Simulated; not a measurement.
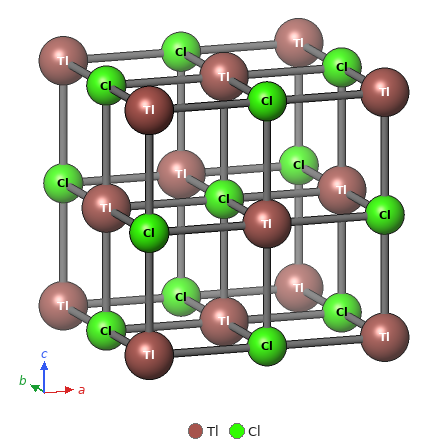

System: TlCl, space group Fm-3m (No. 225). The picture shows the conventional cell.

Starting cell:
```yaml
crystal:
  lattice:
    - [0.00000, 3.02273, 3.02273]
    - [3.02273, 0.00000, 3.02273]
    - [3.02273, 3.02273, 0.00000]
  atoms:
    - { symbol: Tl, position: [0.00000, 0.00000, 0.00000] }
    - { symbol: Cl, position: [0.50000, 0.50000, 0.50000] }
```

Method: optical phonons of an insulator on the approach to the zone centre along x, y and z with the field of polar modes, imaginary frequencies are negative, field response on a mesh refined by the program; plane waves with PAW datasets. Level: PBE with D3(BJ), no spin polarisation.

```tsv
setting	value
wave cutoff	420 eV
k mesh	8×8×8
occupations	fixed
pressure	6 GPa
```

Predict the polar optical modes, transverse and longitudinal, approaching the zone centre along x.

The transverse (TO, twofold) lines lie at 128.0 and the longitudinal (LO) ones at 194.2 cm⁻¹, the same along x, y and z by the cubic symmetry.

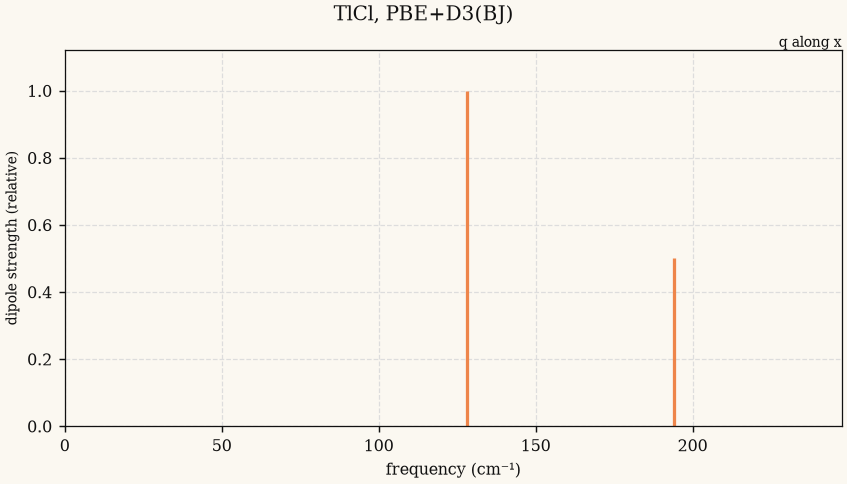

The spectrum is scaled to its strongest line.

Time and hardware: the PBE+D3(BJ) phonon run behind this took 32 s (wall time) on one thread (processor not recorded). The program was a development build.
